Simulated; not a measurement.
**Field-gradient calculation, with input and output: CdTe**

The run: field-gradient calculation of CdTe (Cmcm, 4 atoms in the cell). Method and program: DFT, PBEsol, PAW with the program's default frozen-core files, scalar-relativistic, no spin polarisation.

The structure derives from a Materials Project entry. It belongs to a series of runs on one base structure; here: equal xx and yy strain of -2 %, PAW files. Figures and captions count atoms from 1; the log counts them from 0 in places.

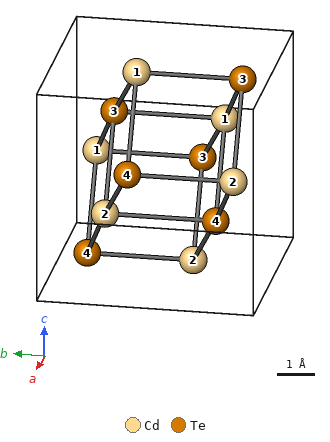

Fig. 1: The structure (ball-and-stick view of the cell 2 times as large as that of the calculation, set on its symmetry axes, seen at an oblique angle; atoms are numbered from 1 in the order of the input).

Key numbers

- outcome: converged
- space group (tolerance 0.01 Å): Cmcm (63)
- electrons treated: 72
- free energy: −30172.1797 eV
- Fermi energy: 10.301 eV
- pressure: −1.44 GPa
- field gradient V_zz (10²¹ V/m²): Cd 0.64, Cd 0.64, Te −3.34, Te −3.34
- largest force (length of the vector): 0.080 eV/Å
- hardware: 1 thread of Intel Xeon (Granite Rapids), 64 GiB of memory available, shared host
- wall time: 11 s
- peak memory: 0.65 GiB

Notes

The program warns: the field gradients leave out spin–orbit coupling.

Input file
```yaml
crystal:
  lattice:
    - [3.00398518, -3.03271682, 0.0]
    - [3.00398518, 3.03271682, 0.0]
    - [0.0, 0.0, 6.090652]
  atoms:
    - { symbol: Cd, position: [0.27703, 0.72297, 0.75] }
    - { symbol: Cd, position: [0.72297, 0.27703, 0.25] }
    - { symbol: Te, position: [0.766137, 0.233863, 0.75] }
    - { symbol: Te, position: [0.233863, 0.766137, 0.25] }
kpoints:
  mp_grid: { grid: [9, 9, 6] }
scf:
  occupations: { method: fermi_dirac, width: 0.05 }
hamiltonian:
  xc: pbesol
  pseudopotentials: { kind: paw }
output:
  forces: true
  stress: true
  eigenvalues: true
  efg: { contact_densities: true }
```

Command:
```bash
dft run input.yaml --threads 1 --pin off --max-ram 6144MiB --backend cpu --events-out ev --progress --plain --runs-dir out
```

Log
```
Cd, Te: output.efg is read without spin–orbit coupling, which moves field gradients at and beside such atoms by some per cent and up to a factor of two; PAW files take it under magnetization.noncollinear and magnetization.spin_orbit
Engine: dft, x86_64-unknown-linux-gnu
Pseudopotentials: kind: paw
Pseudopotential: Cd, paw, valence charge 20, recommended cutoff 420 eV (normal), Cd.paw
Pseudopotential: Te, paw, valence charge 16, recommended cutoff 420 eV (normal), Te.paw
Functional definition: PBEsol
  exchange = pbesol_x
  correlation = pbesol_c
Crystal: 4 atoms, lattice volume = 110.975 Å³
Basis set: ecut = 420 eV, 2161 PW (Γ), exchange–correlation on 60×60×90 points (8 copies of the dense FFT grid, shifted against one another)
Bands: 44, of which v1, the nominal top of the filled ones, is band 36 counted from 1 (35 counted from 0)
Symmetry: 8 space group operations
Space group: Cmcm (ITA 63), of the structure as read, at distance tolerance 4.8e-5 Å
k-points: 100 of 486
Non-local potential: Cd, projectors of the file, l = 0: 3, l = 1: 2, l = 2: 2, l = 3: 1
Non-local potential: Te, projectors of the file, l = 0: 2, l = 1: 2, l = 2: 2, l = 3: 2
PAW form: soft (Blöchl's): semilocal exchange-correlation on the pseudo side does not see the compensation charge
PAW frozen core: Cd, regenerated for the run's functional, and the local potential with it (the file was generated under x = pbe(κ = 0.804, μ = 0.2195149727645171), c = pbe(β = 0.06672455060314922))
PAW frozen core: Te, regenerated for the run's functional, and the local potential with it (the file was generated under x = pbe(κ = 0.804, μ = 0.2195149727645171), c = pbe(β = 0.06672455060314922))
PAW one-centre angular grid: Cd, 590 points (default); XC on 64 Gauss nodes
PAW one-centre angular grid: Te, 590 points (default); XC on 64 Gauss nodes
Initial density: superposition of atomic densities (neutral atoms: chi_scale 0, normalization atom), corrected by the library's trained network
Initial wavefunctions: pseudopotential atomic-orbital guess
Functional: x = pbesol(κ = 0.804, μ = 0.12345679012345678), c = pbesol(β = 0.046)
SCF iter   1: F=—  HF=-30172.188804 eV  |F-HF|=—  |Δ(HF+E_count)|=         —  Δρ=4.57e-3  dr2=2.63e-2  ethr=1.77e-3  ⟨swp⟩=7.2  Hψ=17293  notcnv=0  defer=40
preconditioner: auto → LDOS  [metal: Δε(μ)=0.035 eV  Ē_g=11.367 eV  σ=0.050 eV  W_gap=0.17  n_scr=36 (ndim 8)  ℏωp=21.1 eV  f_vac=0.024  D(μ)=1.84/eV (n_scr^D=6)  β→1.0]
SCF iter   2: F=—  HF=-30172.184623 eV  |F-HF|=—  |Δ(HF+E_count)|=   4.18e-3  Δρ=4.10e-3  dr2=1.19e-2  ethr=3.66e-5  ⟨swp⟩=2.0  Hψ=9358  notcnv=0  defer=242
SCF iter   3: F=—  HF=-30172.179836 eV  |F-HF|=—  |Δ(HF+E_count)|=   4.79e-3  Δρ=6.57e-4  dr2=4.04e-4  ethr=1.66e-5  ⟨swp⟩=2.0  Hψ=8084  notcnv=0  defer=242
SCF iter   4: F=—  HF=-30172.179723 eV  |F-HF|=—  |Δ(HF+E_count)|=   1.13e-4  Δρ=8.95e-5  dr2=1.18e-5  ethr=5.61e-7  ⟨swp⟩=2.0  Hψ=7412  notcnv=0  defer=242
SCF iter   5: F=—  HF=-30172.179699 eV  |F-HF|=—  |Δ(HF+E_count)|=   2.38e-5  Δρ=2.22e-5  dr2=2.36e-7  ethr=1.65e-8  ⟨swp⟩=2.0  Hψ=6975  notcnv=0  defer=242
SCF iter   6: F=-30172.179699 eV  HF=-30172.179699 eV  |F-HF|=9.87e-9  |Δ(HF+E_count)|=   3.95e-7  Δρ=4.27e-6  dr2=2.21e-8  ethr=1.39e-10  ⟨swp⟩=10.6  Hψ=20298  notcnv=0
SCF 1 converged in 6 iterations: F = -30172.179699 eV  dr2 = 2.21e-8
  greatest PAW one-centre occupation: 1.000 electrons in one spin orbital (limit 2), on the Cd atom at site 1 (counted from 0), in its partial waves of l = 0
```

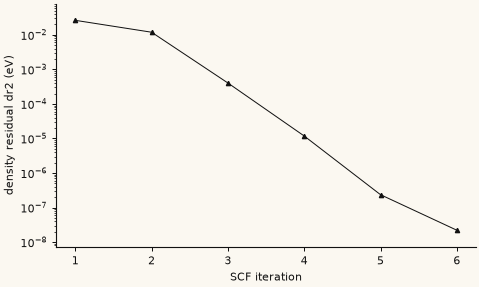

Fig. 2: Convergence of the self-consistent field: density residual dr2 against the SCF iteration. The residual falls at every step.

```
SCF converged after 6 iterations
Free energy (F): -30172.179699 eV
Harris-Foulkes:  -30172.179699 eV  (|F-HF|=9.87e-9)
Internal energy: -30172.164584 eV  (E = F + TS)
E sigma→0 (E₀):  -30172.172142 eV
Entropy (-TS):   -0.015115 eV (-3.779 meV/atom)
Fermi energy:    10.300976 eV
--- Per-component energies (eV) ---
  E_band       = -1386.087511
  E_kinetic    = 1371.085426
  E_local      = -9067.459704  (includes V_loc(G=0)·N_el)
  E_nonlocal   = -542.088056
  E_hartree    = 4671.926623
  E_xc         = -597.176769
  E_vxc        = -649.819648  (∫ρ·V_xc dr)
  E_paw        = -17198.122592  (= ΣΔE_a)
  E_vpaw       = -1841.662598  (= ΣTr[D̂ρ^β])
  E_aug_tail   = -0.000370  (compensation charges beyond the density's cutoff)
  E_ewald      = -8811.762692
  E_core_change = 1.433550  (= ΣΔE_core)
  E_smearing   = -0.015115  (= −TS)
  E_closure    = -0.000000  (closes the sum)
  Σ components = -30172.179699   (vs F -30172.179699, Δ=0.00e0)
--- Forces (eV/Å), atoms counted from 1 ---
  atom   1  Cd    -0.00000000     0.07970782     0.00000000
  atom   2  Cd     0.00000000    -0.07970782    -0.00000000
  atom   3  Te     0.00000000     0.01551987     0.00000000
  atom   4  Te    -0.00000000    -0.01551987    -0.00000000
  max |Σ_I F_I| component: 2.17e-19 eV/Å
--- Stress (GPa, compression-positive) ---
       -1.152992      -0.000000       0.000000
       -0.000000      -1.339137       0.000000
        0.000000       0.000000      -1.830347
  P = ⅓ Tr σ = -1.4408 GPa (-14.408 kbar)
--- PAW observables at the nuclei: V_zz in 10²¹ V/m², potentials from the cell's mean, atoms counted from 1 ---
  atom   1  Cd V_zz =    +0.637828   η = 0.8454   by run symmetry: allowed
            electrostatic potential = -7707.181740 V   contact ρ = 1034391.106111 e/Å³
  atom   2  Cd V_zz =    +0.637828   η = 0.8454   by run symmetry: allowed
            electrostatic potential = -7707.181740 V   contact ρ = 1034391.106111 e/Å³
  atom   3  Te V_zz =    -3.337700   η = 0.4294   by run symmetry: allowed
            electrostatic potential = -8649.295747 V   contact ρ = 1466658.540740 e/Å³
  atom   4  Te V_zz =    -3.337700   η = 0.4294   by run symmetry: allowed
            electrostatic potential = -8649.295747 V   contact ρ = 1466658.540740 e/Å³
--- Band table (eV; the first three rows and the last of 100) ---
  k-point 0: bands = ["-91.8943", "-91.8943", "-52.9892", "-52.9891", "-52.9883", "-52.9882", "-52.9838", "-52.9835", "-25.8832", "-25.8824", "-25.8774", "-25.8768", "-25.8683", "-25.8677", "-25.8677", "-25.8656", "-25.8647", "-25.8625", "-1.4574", "-0.5708", "1.9922", "2.0202", "2.0428", "2.0593", "2.0705", "2.0732", "2.0792", "2.2041", "2.2080", "2.8661", "6.0731", "8.1644", "8.2071", "9.0222", "9.7508", "9.8660", "9.9372", "10.6817", "14.5069", "17.3055", "17.3718", "17.4497", "17.9073", "18.1174"]
  k-point 1: bands = ["-91.8943", "-91.8943", "-52.9892", "-52.9891", "-52.9883", "-52.9882", "-52.9838", "-52.9835", "-25.8832", "-25.8824", "-25.8774", "-25.8769", "-25.8682", "-25.8677", "-25.8675", "-25.8657", "-25.8645", "-25.8626", "-1.3842", "-0.6014", "1.9954", "2.0125", "2.0307", "2.0537", "2.0616", "2.0864", "2.0865", "2.1942", "2.1991", "2.6437", "6.3443", "8.2597", "8.3038", "9.0648", "9.3255", "9.6299", "9.7559", "11.7658", "14.5936", "16.5078", "16.7286", "17.1891", "17.3668", "18.5962"]
  k-point 2: bands = ["-91.8943", "-91.8943", "-52.9892", "-52.9891", "-52.9883", "-52.9882", "-52.9837", "-52.9835", "-25.8830", "-25.8826", "-25.8773", "-25.8770", "-25.8680", "-25.8678", "-25.8671", "-25.8661", "-25.8641", "-25.8630", "-1.1858", "-0.7152", "1.9833", "2.0052", "2.0340", "2.0392", "2.0524", "2.1071", "2.1088", "2.1686", "2.1737", "2.2622", "6.8768", "8.1600", "8.5260", "8.5752", "9.3129", "9.3757", "10.3397", "12.8110", "14.8563", "15.0461", "15.9316", "17.1104", "17.4937", "18.1589"]
  k-point 99: bands = ["-91.8943", "-91.8943", "-52.9893", "-52.9893", "-52.9884", "-52.9884", "-52.9836", "-52.9836", "-25.8835", "-25.8835", "-25.8746", "-25.8746", "-25.8670", "-25.8670", "-25.8669", "-25.8669", "-25.8639", "-25.8639", "-0.4251", "-0.4251", "1.9683", "1.9683", "2.0838", "2.0838", "2.0880", "2.0880", "2.1971", "2.1971", "2.6952", "2.6952", "6.3976", "6.3976", "6.9965", "6.9965", "7.5888", "7.5888", "12.5840", "12.5840", "14.8768", "14.8768", "16.9488", "16.9488", "17.1532", "17.1532"]
```
